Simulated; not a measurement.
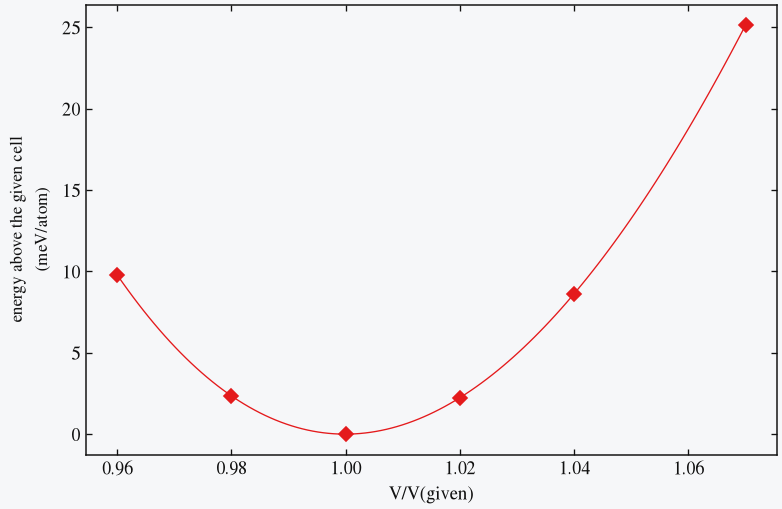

The picture above shows the energy above the given cell against V/V(given).

How it was computed, with an electronic-structure code: plane-wave density functional theory, PAW datasets, Gaussian smearing 0.05 eV: equation of state, the given cell scaled in volume with shape and atoms relaxed at each volume (as far as symmetry leaves them free); third-order Birch-Murnaghan fit. Level: r2SCAN, no spin polarisation.

Question: For which of these solids was it computed?
A. YTe, Pm-3m (No. 221), 27.1 Å³/atom
B. LaH₃, I4/mmm (No. 139), 10.8 Å³/atom
C. LaB₂Rh₃, P6/mmm (No. 191), 13.6 Å³/atom

Answer: A, YTe: energy above the given cell from 0.00 meV/atom to 25.14 meV/atom, V0 27.13 Å³/atom, B0 67.8 GPa. The others give: LaB₂Rh₃, energy above the given cell from 0.00 meV/atom to 38.41 meV/atom, V0 13.64 Å³/atom, B0 208 GPa; LaH₃, energy above the given cell from 0.00 meV/atom to 11.66 meV/atom, V0 10.81 Å³/atom, B0 81.1 GPa.

Cost: 18 of the runs behind this (inputs of 2 to 6 atoms) took 3.5 to 36 s of wall time each (median 6.4 s), on 2 to 4 threads of Arm Neoverse V1 or Arm Neoverse V2. The hosts were shared, so the times are rough. The program was a development build.
